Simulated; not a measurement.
## Geometry relaxation, with input and output: Ge15Se16 (part 1 of 3)

- system: Ge15Se16 (defect cell, 31 atoms in the cell)
- method: DFT PBE, scalar-relativistic, plane waves, PAW, spin-polarised

The structure derives from a Materials Project entry. It belongs to a series of runs on one base structure; here: Ge vacancy (site c), charge +0, atoms relaxed at the host's cell, started again with a moment of 2 μB. Figures and captions count atoms from 1; the log counts them from 0 in places.

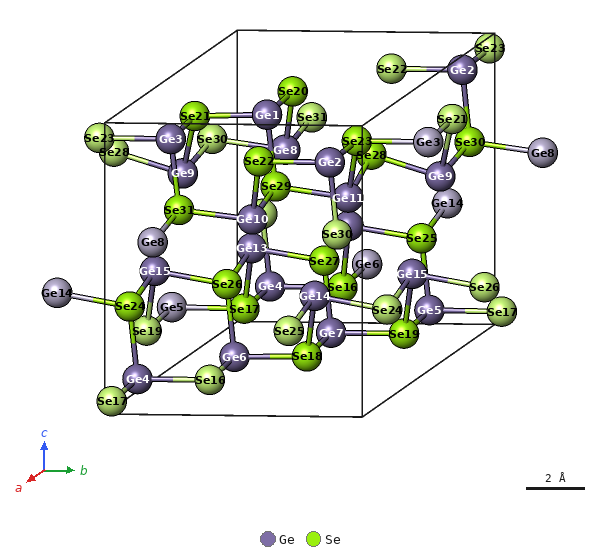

**Figure 1.** The starting structure (ball-and-stick view of the cell of the calculation, seen at an oblique angle; neighbours outside the cell are drawn fainter; atoms are numbered from 1 in the order of the input). An atom can appear more than once, as a periodic image. Near neighbours in the periodic cell (some may lie outside the picture): Ge has 3 Se at 2.49 to 2.64 Å; Se has 3 Ge at 2.55 to 2.64 Å; Se has 2 Ge at 2.49 to 2.54 Å.

**Input file**
```yaml
crystal:
  lattice:
    - [0.0, 7.7594304091, -4.5342500442]
    - [0.0, -7.7594304091, -4.5342500442]
    - [-11.1941425877, 0.0, 0.0]
  atoms:
    - { symbol: Ge, position: [0.4970536154, 0.3712000953, 0.8718859856] }
    - { symbol: Ge, position: [-0.0037999047, 0.8720536154, 0.8718859856] }
    - { symbol: Ge, position: [0.7558254657, 0.1308254657, 0.8680253049] }
    - { symbol: Ge, position: [1.0017186444, 0.1281078588, 0.1220585647] }
    - { symbol: Ge, position: [0.2456802412, 0.8725825583, 0.125954463] }
    - { symbol: Ge, position: [0.7531078588, 0.3767186444, 0.1220585647] }
    - { symbol: Ge, position: [0.4975825583, 0.6206802412, 0.125954463] }
    - { symbol: Ge, position: [0.137649758, 0.2569893678, 0.6360832427] }
    - { symbol: Ge, position: [0.3655783472, -0.0235543553, 0.6242796702] }
    - { symbol: Ge, position: [0.8819893678, 0.512649758, 0.6360832427] }
    - { symbol: Ge, position: [0.6014456447, 0.7405783472, 0.6242796702] }
    - { symbol: Ge, position: [0.1179522806, 0.4929522806, 0.3705346962] }
    - { symbol: Ge, position: [0.3756118815, 0.2489713014, 0.3735677156] }
    - { symbol: Ge, position: [0.8739713014, 0.7506118815, 0.3735677156] }
    - { symbol: Ge, position: [0.6270871218, 1.0020871218, 0.3731080058] }
    - { symbol: Se, position: [0.0680883245, 0.4430883245, 0.1436051921] }
    - { symbol: Se, position: [0.3147500143, 0.1893687248, 0.1460851748] }
    - { symbol: Se, position: [0.8143687248, 0.6897500143, 0.1460851748] }
    - { symbol: Se, position: [0.5615444266, 0.9365444266, 0.1465585995] }
    - { symbol: Se, position: [0.1920256259, 0.3137178878, 0.8543264735], spin: 0.667 }
    - { symbol: Se, position: [0.443506135, 0.0629847655, 0.8470836041] }
    - { symbol: Se, position: [0.9387178878, 0.5670256259, 0.8543264735], spin: 0.667 }
    - { symbol: Se, position: [0.6879847655, 0.818506135, 0.8470836041] }
    - { symbol: Se, position: [0.9408086687, 0.066349613, 0.3511505449] }
    - { symbol: Se, position: [0.1868777154, 0.8112712779, 0.3533240479] }
    - { symbol: Se, position: [0.691349613, 0.3158086687, 0.3511505449] }
    - { symbol: Se, position: [0.4362712779, 0.5618777154, 0.3533240479] }
    - { symbol: Se, position: [0.3005781711, 0.6755781711, 0.6753622773], spin: 0.667 }
    - { symbol: Se, position: [0.5589831912, 0.4363125031, 0.6457677708] }
    - { symbol: Se, position: [0.0613125031, 0.9339831912, 0.6457677708] }
    - { symbol: Se, position: [0.822221287, 0.197221287, 0.6463333539] }
  host:
    lattice:
      - [11.1941425877, 0.0, 0.0]
      - [0.0, 3.8797152046, 0.0]
      - [0.0, 0.0, 4.5342500442]
    atoms:
      - { symbol: Ge, position: [0.1266619454, 0.25, 0.1206850278] }
      - { symbol: Ge, position: [0.8733380546, 0.75, 0.8793149722] }
      - { symbol: Ge, position: [0.3733380546, 0.75, 0.6206850278] }
      - { symbol: Ge, position: [0.6266619454, 0.25, 0.3793149722] }
      - { symbol: Se, position: [0.8525597364, 0.25, 0.4993368477] }
      - { symbol: Se, position: [0.1474402636, 0.75, 0.5006631523] }
      - { symbol: Se, position: [0.6474402636, 0.75, -0.0006631523] }
      - { symbol: Se, position: [0.3525597364, 0.25, 1.0006631523] }
basis:
  ecutwfc: 420
  xc_grid: 2
kpoints:
  mp_grid: { grid: [2, 2, 2], shift: [0.5, 0.5, 0.5] }
hamiltonian:
  xc: pbe
scf:
  occupations: { method: gaussian, width: 0.01 }
output:
  forces: true
  stress: false
  eigenvalues: true
  populations: true
  charged_corrections:
    defect_position: [0.25215749, 0.62715749, 0.87333805]
    epsilon: [[18.0728, 0.0, 0.0], [0.0, 27.6397, 0.0], [0.0, 0.0, 21.1788]]
  write_density: true
  write_potential: true
  elf: true
  volumetric_format: npy
magnetization:
  spin_polarized: true
relax:
  adjacent_minimum: "off"
  f_tol: 0.025
  max_steps: 45
```

Machine: 4 threads of Intel Xeon @ 2.50GHz (Skylake/Cascade Lake), 32 GiB of memory available, shared host.

Command:
```bash
dft run input.yaml --threads 4 --pin off --max-ram 10240MiB --backend cpu --events-out ev --progress --plain --runs-dir out
```

**The program's output**
```
Engine: dft, x86_64-unknown-linux-gnu
Pseudopotentials: kind: paw
Pseudopotential: Ge, paw, valence charge 14, recommended cutoff 420 eV (normal), Ge.paw
Pseudopotential: Se, paw, valence charge 16, recommended cutoff 420 eV (normal), Se.paw
Functional definition: PBE
  parameter kappa = 0.804
  parameter beta = 0.06672455060314922
  exchange = pbe_x(kappa = kappa, mu = beta*pi^2/3)
  correlation = pbe_c(beta = beta)
Crystal: 31 atoms, lattice volume = 787.691 Å³
Basis set: ecut = 420 eV, 15331 PW (Γ), exchange–correlation on 128×128×150 points (8 copies of the dense FFT grid, shifted against one another)
Bands: 281, of which v1, the nominal top of the filled ones, is band 233 counted from 1 (232 counted from 0)
Symmetry: 2 space group operations
Space group: Cm (ITA 8), of the structure as read, at distance tolerance 9.2e-5 Å
Magnetic group: BNS 8.32 (UNI 39), of the structure as read, at distance tolerance 9.2e-5 Å
k-points: 3 of 8 (time reversal used)
Non-local potential: Ge, projectors of the file, l = 0: 2, l = 1: 2, l = 2: 3, l = 3: 1
Non-local potential: Se, projectors of the file, l = 0: 2, l = 1: 2, l = 2: 3, l = 3: 1
PAW form: soft (Blöchl's): semilocal exchange-correlation on the pseudo side does not see the compensation charge
PAW one-centre angular grid: Ge, 590 points (default); XC on 64 Gauss nodes
PAW one-centre angular grid: Se, 590 points (default); XC on 64 Gauss nodes
Initial density: superposition of atomic densities (chi_scale 0.1, normalization cell)
Starting moments: Σ|m| = 2.001 μB on 3 of 31 sites
Initial wavefunctions: pseudopotential atomic-orbital guess
Functional: x = pbe(κ = 0.804, μ = 0.2195149727645171), c = pbe(β = 0.06672455060314922)
iter 1 solved again at ethr=1.45e-3 eV; its pass at ethr=3.10e-3 eV (dr2=6.74e0 eV) is discarded
SCF iter   1: F=—  HF=-151937.006305 eV  |F-HF|=—  |Δ(HF+E_count)|=         —  Δρ=2.04e-2 (↑2.03e-2 ↓2.04e-2)  dr2=6.75e0  dr2_m=1.91e0  M=0.031 μB ∫|m|=0.350 μB  β_m=0.30  ethr=1.45e-3  ⟨swp⟩=1.5  Hψ=7770  notcnv=0
preconditioner: auto → Resta (q_TF=auto, 2.500 Å⁻¹)  ε∞=4.2  [insulator: Δε(μ)=0.024 eV  Ē_g=9.228 eV  σ=0.010 eV  W_gap=0.91  n_scr=224 (ndim 8)  ℏωp=16.5 eV  f_vac=0.017  D(μ)=9.16/eV (n_scr^D=40)  ε∞_Penn≈4.2]
spin=Collinear: Resta preconditioning applied to the charge; magnetization (m = ρ↑ − ρ↓) channel mixes plain (no charge-response kernel on spin).
SCF iter   2: F=—  HF=-151936.143859 eV  |F-HF|=—  |Δ(HF+E_count)|=   8.62e-1  Δρ=1.42e-2 (↑1.42e-2 ↓1.42e-2)  dr2=2.65e0  dr2_m=9.38e-1  M=0.010 μB ∫|m|=0.286 μB  β_m=0.30  ethr=1.45e-3  ⟨swp⟩=2.0  Hψ=1973  notcnv=0
SCF iter   3: F=—  HF=-151935.779764 eV  |F-HF|=—  |Δ(HF+E_count)|=   3.64e-1  Δρ=8.71e-3 (↑8.68e-3 ↓8.71e-3)  dr2=2.72e-1  dr2_m=4.62e-1  M=0.026 μB ∫|m|=0.225 μB  β_m=0.30  ethr=5.68e-4  ⟨swp⟩=2.7  Hψ=2271  notcnv=0  defer=77
SCF iter   4: F=—  HF=-151935.818594 eV  |F-HF|=—  |Δ(HF+E_count)|=   3.88e-2  Δρ=5.80e-3 (↑5.67e-3 ↓5.80e-3)  dr2=4.02e-2  dr2_m=2.28e-1  M=0.007 μB ∫|m|=0.184 μB  β_m=0.30  ethr=5.84e-5  ⟨swp⟩=2.0  Hψ=2991  notcnv=0  defer=247
SCF iter   5: F=—  HF=-151935.841045 eV  |F-HF|=—  |Δ(HF+E_count)|=   2.25e-2  Δρ=3.99e-3 (↑3.96e-3 ↓3.99e-3)  dr2=6.63e-3  dr2_m=1.13e-1  M=0.001 μB ∫|m|=0.148 μB  β_m=0.30  ethr=8.63e-6  ⟨swp⟩=2.0  Hψ=1760  notcnv=0  defer=247
SCF iter   6: F=—  HF=-151935.849565 eV  |F-HF|=—  |Δ(HF+E_count)|=   8.52e-3  Δρ=2.79e-3 (↑2.79e-3 ↓2.78e-3)  dr2=1.90e-3  dr2_m=5.57e-2  M=0.000 μB ∫|m|=0.118 μB  β_m=0.30  ethr=1.42e-6  ⟨swp⟩=2.0  Hψ=2229  notcnv=0  defer=247
SCF iter   7: F=—  HF=-151935.855067 eV  |F-HF|=—  |Δ(HF+E_count)|=   5.50e-3  Δρ=1.97e-3 (↑1.97e-3 ↓1.95e-3)  dr2=3.04e-4  dr2_m=2.76e-2  M=0.000 μB ∫|m|=0.095 μB  β_m=0.30  ethr=4.08e-7  ⟨swp⟩=2.0  Hψ=2878  notcnv=0  defer=247
Mixer restart at iter 7: flushing history
spin-set hold released at iteration 7 (site moments contracting): the magnetisation degrees of freedom join the quasi-Newton model from the next iteration; the mixer history was flushed
SCF iter   8: F=—  HF=-151935.857081 eV  |F-HF|=—  |Δ(HF+E_count)|=   2.01e-3  Δρ=1.38e-3 (↑1.38e-3 ↓1.37e-3)  dr2=1.91e-4  dr2_m=1.37e-2  M=0.000 μB ∫|m|=0.077 μB  β_m=0.65  ethr=6.53e-8  ⟨swp⟩=2.0  Hψ=2837  notcnv=0  defer=247
SCF iter   9: F=—  HF=-151935.859659 eV  |F-HF|=—  |Δ(HF+E_count)|=   2.58e-3  Δρ=7.70e-5 (↑7.70e-5 ↓6.34e-5)  dr2=4.64e-5  dr2_m=3.03e-5  M=0.000 μB ∫|m|=0.020 μB  β_m=0.63  ethr=4.09e-8  ⟨swp⟩=2.0  Hψ=2685  notcnv=0  defer=247
SCF iter  10: F=—  HF=-151935.859686 eV  |F-HF|=—  |Δ(HF+E_count)|=   2.73e-5  Δρ=4.42e-5 (↑4.20e-5 ↓4.42e-5)  dr2=8.14e-6  dr2_m=1.24e-5  M=0.000 μB ∫|m|=0.013 μB  β_m=0.81  ethr=3.35e-9  ⟨swp⟩=13.8  Hψ=14881  notcnv=0
SCF iter  11: F=—  HF=-151935.859716 eV  |F-HF|=—  |Δ(HF+E_count)|=   2.99e-5  Δρ=2.08e-5 (↑2.08e-5 ↓1.67e-5)  dr2=3.47e-6  dr2_m=2.21e-6  M=0.000 μB ∫|m|=0.006 μB  β_m=0.91  ethr=1.75e-9  ⟨swp⟩=10.5  Hψ=13363  notcnv=0
SCF iter  12: F=—  HF=-151935.859725 eV  |F-HF|=—  |Δ(HF+E_count)|=   8.87e-6  Δρ=7.16e-6 (↑3.96e-6 ↓7.16e-6)  dr2=2.42e-6  dr2_m=8.63e-8  M=0.000 μB ∫|m|=0.001 μB  β_m=0.72  ethr=7.44e-10  ⟨swp⟩=10.3  Hψ=13421  notcnv=0
SCF iter  13: F=-151935.859725 eV  HF=-151935.859725 eV  |F-HF|=2.21e-7  |Δ(HF+E_count)|=   4.66e-8  Δρ=1.47e-6 (↑1.47e-6 ↓1.34e-6)  dr2=1.06e-7  dr2_m=6.10e-9  M=0.000 μB ∫|m|=0.000 μB  ethr=5.19e-10  ⟨swp⟩=8.0  Hψ=10297  notcnv=0
WARN: the starting moments were not kept: the SCF closed with an absolute magnetisation of 3.6e-4 μB, where they sum to 2.001 μB in size (3 sites). That is at most 0.1 of that sum. Measured as dr2_m measures the in/out step, that magnetisation stands 2.6e-9 eV from none, at or under the dr2_threshold of 1.6e-5 eV: it is no larger than a step whose dr2_m would equal this threshold. The system may hold no moment; this SCF shows only that its start led to no more than that. To try another start: raise the starting moments (crystal.atoms[].spin, magnetization.per_species, magnetization.initial_magnetization, or on a non-collinear deck that types none of these the spinor_matrix: blocks that start its atoms; where the total moment is fixed, keep their sum and leave initial_magnetization as it is; typed ones take the place of any that the run laid by itself, positive ones on a crystal's lanthanoids without a Hubbard term where scf.initial_density.shell_occupations: [] is typed) or, if the notice of its spin-set hold's release reads "site moments contracting" or "site moments show no strong build", lengthen the hold (scf.mixing.spin_hold: { on: { confirm: 4 } }). Each may lead to a state that holds a moment. A second SCF, from the converged charge density, with the starting moments and any scf.initial_density.shell_occupations laid on it anew, would have followed, and was not run: the deck does not ask for one (magnetization.retry_lost_moments is false, the default). To let it run, set magnetization.retry_lost_moments: true and run the deck again, where that key's refused combinations let it; where memory then withholds it, that run's warning says so.
SCF 1 converged in 13 iterations: F = -151935.859725 eV  dr2 = 1.06e-7
  greatest PAW one-centre occupation: 1.000 electrons in one spin orbital (limit 2), on the Se atom at site 27 (counted from 0), in its partial waves of l = 2
relax step   1: F+E_penalty+E_count = -151935.85972503 eV  Δ(F+E_penalty+E_count) = +0.000e0 eV  max|allowed force component| = 2.404e-2 eV/Å  Δτ_max = 0.0000 Å  (13 SCF iters, dr2 threshold 1.56e-5 eV, accepted)
Initial density: handed on by an earlier stage of this run
Starting moments: Σ|m| = 2.001 μB on 3 of 31 sites; this step starts from the density that it was given
Initial wavefunctions: those handed on with the density
iter 1 solved again at ethr=2.27e-11 eV; its pass at ethr=3.10e-3 eV (dr2=1.06e-7 eV) is discarded
SCF iter   1: F=—  HF=-151935.859725 eV  |F-HF|=—  |Δ(HF+E_count)|=         —  Δρ=1.47e-6 (↑1.47e-6 ↓1.34e-6)  dr2=1.06e-7  dr2_m=6.10e-9  M=0.000 μB ∫|m|=0.000 μB  β_m=0.30  ethr=2.27e-11  ⟨swp⟩=1.0  Hψ=3936  notcnv=0
preconditioner: auto → Resta (q_TF=auto, 2.500 Å⁻¹)  ε∞=4.3  [insulator: Δε(μ)=0.070 eV  Ē_g=9.079 eV  σ=0.010 eV  W_gap=1.00  n_scr=224 (ndim 8)  ℏωp=16.5 eV  f_vac=0.026  D(μ)=0.00/eV (n_scr^D=0)  ε∞_Penn≈4.3]
spin=Collinear: Resta preconditioning applied to the charge; magnetization (m = ρ↑ − ρ↓) channel mixes plain (no charge-response kernel on spin).
iter 2 did not close the SCF: its close was put off for a magnetic moment that had not settled (scf_convergence_deferred on its scf_iter line)
SCF iter   2: F=-151935.859725 eV  HF=-151935.859725 eV  |F-HF|=1.76e-7  |Δ(HF+E_count)|=   6.94e-8  Δρ=1.15e-6 (↑1.15e-6 ↓1.15e-6)  dr2=7.22e-8  dr2_m=3.93e-9  M=0.000 μB ∫|m|=0.000 μB  β_m=0.65  ethr=2.15e-11  ⟨swp⟩=5.7  Hψ=8699  notcnv=0
SCF iter   3: F=-151935.859725 eV  HF=-151935.859725 eV  |F-HF|=2.74e-8  |Δ(HF+E_count)|=   1.71e-7  Δρ=5.97e-7 (↑5.97e-7 ↓4.57e-7)  dr2=2.56e-8  dr2_m=3.68e-10  M=0.000 μB ∫|m|=0.000 μB  ethr=1.55e-11  ⟨swp⟩=6.0  Hψ=8863  notcnv=0
the starting moments were not kept: the SCF closed with an absolute magnetisation of 9.4e-5 μB, where they sum to 2.001 μB in size (3 sites). That is at most 0.1 of that sum. Measured as dr2_m measures the in/out step, that magnetisation stands 2.1e-10 eV from none, at or under the dr2_threshold of 1.0e-7 eV: it is no larger than a step whose dr2_m would equal this threshold.
SCF 2 converged in 3 iterations: F = -151935.859725 eV  dr2 = 2.56e-8
relax step   2: F+E_penalty+E_count = -151935.85972508 eV  Δ(F+E_penalty+E_count) = -4.700e-8 eV  max|allowed force component| = 2.404e-2 eV/Å  Δτ_max = 0.0000 Å  (3 SCF iters, accepted)
```

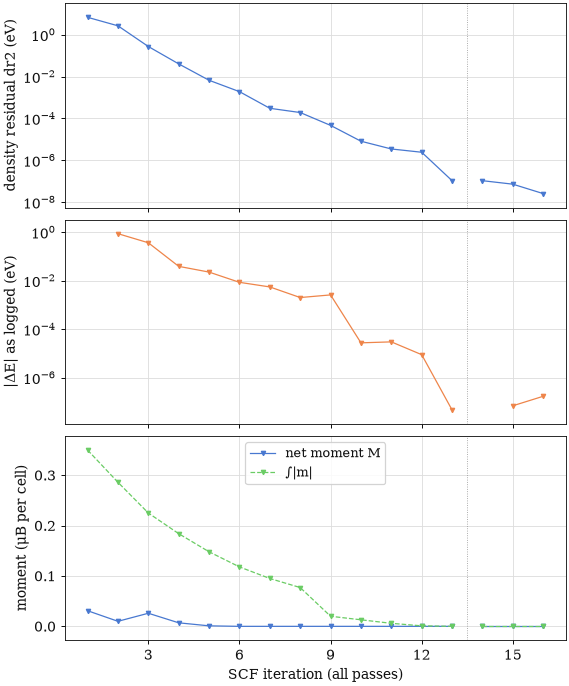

**Figure 2.** Convergence of the self-consistent field: density residual dr2, size of the energy change and magnetic moment against the SCF iteration. The dotted lines part the SCF passes of the relaxation: geometry steps, rejected trials and re-solves on a re-selected basis. The passes take 13 and 3 iterations. The net moment stays at 0.0 μB per cell, and ∫|m| falls to zero.

```
SCF converged after 3 iterations
Magnetization: 0.0000 μB (233.0000 up, 233.0000 down)
Absolute magnetization: 0.0001 μB (∫|ρ↑−ρ↓|, with the PAW one-centre terms)
Spin contamination: 0.0000 ħ² per cell (⟨S²⟩ above its minimum at these occupations)
Per-site moments (μB) at R_I (Å): [(-6.66427114856001e-7, 1.045990807784318), (-6.664271147957367e-7, 1.045990807784318), (-8.475831372894335e-7, 1.0533807841082532), (4.63618808399165e-7, 1.0732248040228753), (3.839105618437193e-7, 1.0736954210757939), (4.636188085955564e-7, 1.0732248040228758), (3.8391056176211707e-7, 1.0736954210757939), (-1.4621027848455575e-7, 1.028986651467052), (2.519158080228861e-7, 1.0458862952008203), (-1.462102784867659e-7, 1.028986651467052), (2.5191580838916583e-7, 1.04588629520082), (2.541089038567671e-7, 1.0643383857641247), (4.716927811433267e-7, 1.0718211860400468), (4.7169278125521737e-7, 1.0718211860400468), (6.538088208351517e-7, 1.071274497846925), (-2.376849001703028e-6, 1.0643383857641247), (-1.7030485050231013e-6, 1.0732248040228753), (-1.703048505103595e-6, 1.0732248040228758), (-2.2341106893250333e-6, 1.0744583851867713), (-9.87646433882853e-7, 1.028986651467052), (3.5519504191260226e-7, 1.061729019978492), (-9.876464338849246e-7, 1.028986651467052), (3.5519504190341153e-7, 1.061729019978492), (-1.927067836886776e-6, 1.0712744978469255), (-1.4503185794418796e-6, 1.0718211860400468), (-1.9270678368143827e-6, 1.071274497846925), (-1.4503185792946259e-6, 1.0718211860400468), (1.1617311915905079e-5, 1.04588629520082), (-2.484290361123979e-7, 1.0642415173140072), (-2.4842903596229767e-7, 1.0642415173140065), (-1.598907243063224e-6, 1.0533807841082532)]
Free energy (F): -151935.859725 eV
Harris-Foulkes:  -151935.859725 eV  (|F-HF|=2.74e-8)
Internal energy: -151935.859725 eV  (E = F + TS)
E sigma→0 (E₀):  -151935.859725 eV
Entropy (-TS):   -0.000000 eV (-0.000 meV/atom)
Fermi energy:    7.005336 eV
```

Run time: the PBE relaxation behind this (31 atoms in its input) took 2.4 min (wall time) on 4 threads of Intel Xeon Platinum 8259CL (Skylake/Cascade Lake). The machine was shared, and the program was a development build.
